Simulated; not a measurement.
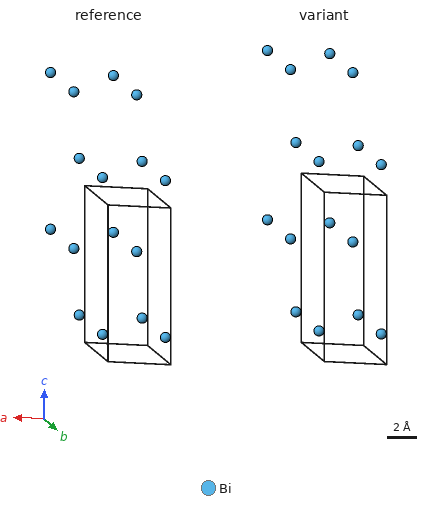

Left: a symmetric starting cell of Bi. Right: the same structure after one change, at the same scale. A ball-and-stick model of the cell of the calculation, repeated 2 × 2 × 2 with one cell outlined, seen from a free direction.

All numbers below come from DFT PBEsol, scalar-relativistic, plane waves, PAW. Settings: plane-wave cutoff 420 eV; k-point mesh 12 × 12 × 4; occupations gaussian; smearing width 0.1 eV; no spin polarisation.

What was changed?

Answer. The cell is strained by +8.0 % along c and −1.0 % across it (volume +5.9 %), the atoms keeping their fractional coordinates. No relaxation follows. The starting cell wasn't computed here and needn't be at equilibrium, so pressure and forces aren't due to the change alone.

What does the change do?

Answer. The space group stays P6_3/mmc (No. 194). The pressure is −3.3 GPa (not all of it need come from the change, since the unchanged cell can be under pressure at this level too). The principal stresses (compression positive) are −0.1 GPa along c and −4.9 GPa across it. All forces vanish by symmetry.

The PBEsol single point behind this (2 atoms in its input) took 28 s of wall time on one thread (processor not recorded). Launch command: `dft run input.yaml --threads 1 --pin off --max-ram 1331MiB --backend cpu --events-out ev --progress --plain --runs-dir out`. The program was a development build.
